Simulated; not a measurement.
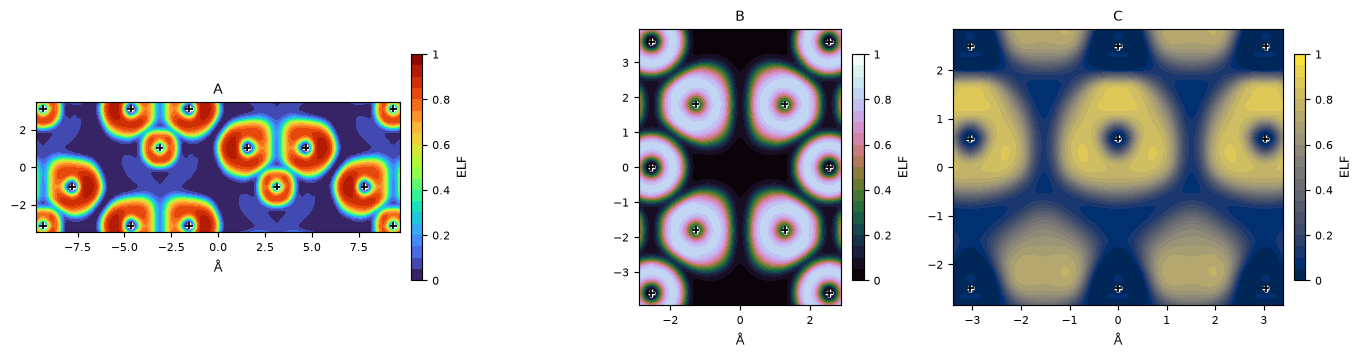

The electron localisation function of 3 systems, each on a plane through atoms (crosses mark nuclei in the plane).

Computed with DFT, r2SCAN, plane waves, PAW.

System 1: AlN, the (001) plane of the conventional cell. Space group P2₁; started from the wurtzite prototype, which need not be the ambient phase; changed on purpose from its base cell (shear xy strain -5.0%).

```yaml
crystal:
  lattice:
    - [1.48608, 2.65164, 0.00000]
    - [0.00000, 0.00000, -4.97859]
    - [-3.10669, 0.07767, 0.00000]
  atoms:
    - { symbol: Al, position: [0.66674, 0.00332, 0.33082] }
    - { symbol: Al, position: [0.33326, 0.50332, 0.66918] }
    - { symbol: N, position: [0.66736, 0.62168, 0.32564] }
    - { symbol: N, position: [0.33264, 0.12168, 0.67436] }
```

System 2: ZrO₂, the (011) plane of the conventional cell. Space group Fm-3m; started from the measured structure prototype, which need not be the ambient phase.

```cif
data_structure
_symmetry_space_group_name_H-M 'P 1'
_symmetry_Int_Tables_number 1
_cell_length_a 5.0894
_cell_length_b 5.0894
_cell_length_c 5.0894
_cell_angle_alpha 90.000
_cell_angle_beta 90.000
_cell_angle_gamma 90.000
_cell_volume 131.83
loop_
_atom_site_label
_atom_site_type_symbol
_atom_site_fract_x
_atom_site_fract_y
_atom_site_fract_z
_atom_site_occupancy
Zr1 Zr 0.00000 0.00000 0.00000 1
Zr2 Zr 0.50000 0.50000 0.00000 1
Zr3 Zr 0.50000 0.00000 0.50000 1
Zr4 Zr 0.00000 0.50000 0.50000 1
O1 O 0.25000 0.25000 0.25000 1
O2 O 0.75000 0.75000 0.25000 1
O3 O 0.75000 0.25000 0.75000 1
O4 O 0.25000 0.75000 0.75000 1
O5 O 0.75000 0.25000 0.25000 1
O6 O 0.25000 0.75000 0.25000 1
O7 O 0.25000 0.25000 0.75000 1
O8 O 0.75000 0.75000 0.75000 1
```

System 3: ZrS₂, the (110) plane of the conventional cell. Space group R3m; started from the 3R (MoS2) bulk prototype, which need not be the ambient phase; changed on purpose from its base cell (hydrostatic strain +0.9%).

```cif
data_structure
_symmetry_space_group_name_H-M 'P 1'
_symmetry_Int_Tables_number 1
_cell_length_a 3.5961
_cell_length_b 3.5961
_cell_length_c 18.6813
_cell_angle_alpha 90.000
_cell_angle_beta 90.000
_cell_angle_gamma 120.000
_cell_volume 209.22
loop_
_atom_site_label
_atom_site_type_symbol
_atom_site_fract_x
_atom_site_fract_y
_atom_site_fract_z
_atom_site_occupancy
Zr1 Zr 0.00000 0.00000 0.99990 1
Zr2 Zr 0.66667 0.33333 0.33323 1
Zr3 Zr 0.33333 0.66667 0.66656 1
S1 S 0.33333 0.66667 0.08347 1
S2 S 0.00000 0.00000 0.41681 1
S3 S 0.66667 0.33333 0.75014 1
S4 S 0.00000 0.00000 0.24996 1
S5 S 0.66667 0.33333 0.58330 1
S6 S 0.33333 0.66667 0.91663 1
```

### Match each panel to its system.

Panel A is system 3, ZrS₂: the plane holds Zr and S. Zr–S (2.59 Å): the ELF peaks at about 0.85 in the valence shell of S, 0.8 Å from its nucleus, and is about 0.45 at the midpoint. Panel B is system 2, ZrO₂: the plane holds Zr and O. Zr–O (2.20 Å): the ELF peaks at about 0.85 in the valence shell of O, 0.6 Å from its nucleus, and drops to about 0.20 between the two atoms: no shared electron pair shows on this line. Panel C is system 1, AlN: the plane holds Al and N. Al–N (1.90 Å): the ELF peaks at about 0.90 in the valence shell of N, 0.8 Å from its nucleus, and is about 0.90 at the midpoint.

Timing: 3 timed runs behind this (r2SCAN single point; inputs of 3 to 4 atoms) needed 1.3 to 47 s of wall time each, on 2 to 4 threads of Arm Neoverse N1. Launch command of the longest: `dft run input.yaml --threads 2 --pin off --max-ram 2211MiB --backend cpu --events-out ev --progress --plain --runs-dir out`. The hosts were shared, so the times are rough. The program was a development build.
